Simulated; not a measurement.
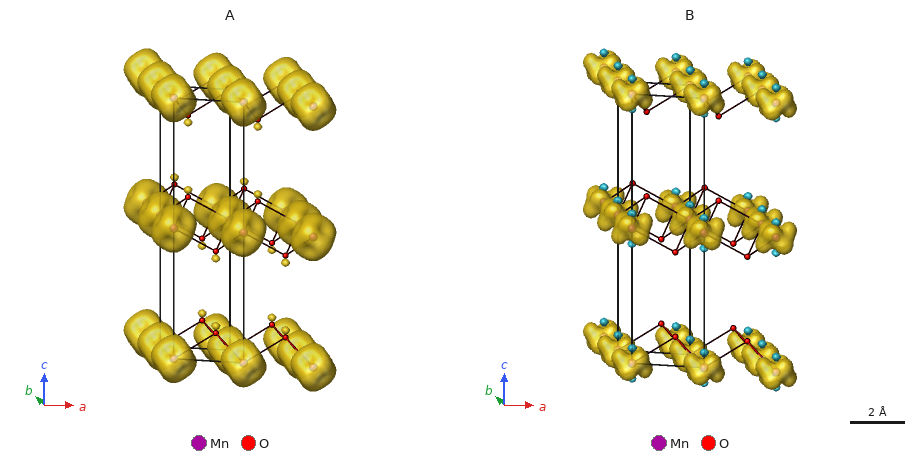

Figure 1: MnO2. Spin density of two self-consistent states of the same cell, at +0.2 (yellow) and −0.2 e/Å³ (cyan).

Space group P6₃/mmc; a cell that goes back to a database of computed crystals (as listed there, or changed since), not necessarily the ambient phase; not relaxed (largest force 0.4 eV/Å); computed pressure about −9 GPa in this cell; spin-polarised.

Level of theory: Kohn-Sham DFT of a periodic cell, PBEsol, built-in PAW.

```yaml
crystal:
  lattice:
    - [2.85496, 0.00000, 0.00000]
    - [-1.42748, 2.47246, 0.00000]
    - [0.00000, 0.00000, 10.22174]
  atoms:
    - { symbol: Mn, position: [0.00000, 0.00000, 0.50000] }
    - { symbol: Mn, position: [0.00000, 0.00000, 0.00000] }
    - { symbol: O, position: [0.66667, 0.33333, 0.40686] }
    - { symbol: O, position: [0.66667, 0.33333, 0.09314] }
    - { symbol: O, position: [0.33333, 0.66667, 0.59314] }
    - { symbol: O, position: [0.33333, 0.66667, 0.90686] }
```

Describe the two states. Which lies lower in energy?

Answer. State A: parallel main moments (a ferromagnetic arrangement) in this solution; Mn: +2.5 μB (×2) in one cell of 6 atoms, with smaller moments on other sites: O (up to +0.05 μB). State B: parallel main moments (a ferromagnetic arrangement) in this solution; Mn: +0.9 μB (×2) in one cell of 6 atoms. State A lies lower by 299 meV per atom.

Time and hardware: of two timed runs behind this (PBEsol single point; inputs of 6 atoms), the shorter took 2 s of wall time and the longer 2.4 s, on 2 threads of AMD EPYC 9R45 (Zen 5). Launch command: `dft run input.yaml --threads 2 --pin off --max-ram 5632MiB --backend cpu --events-out ev --progress --plain --runs-dir out`. The hosts were shared with other jobs. The program was a development build.
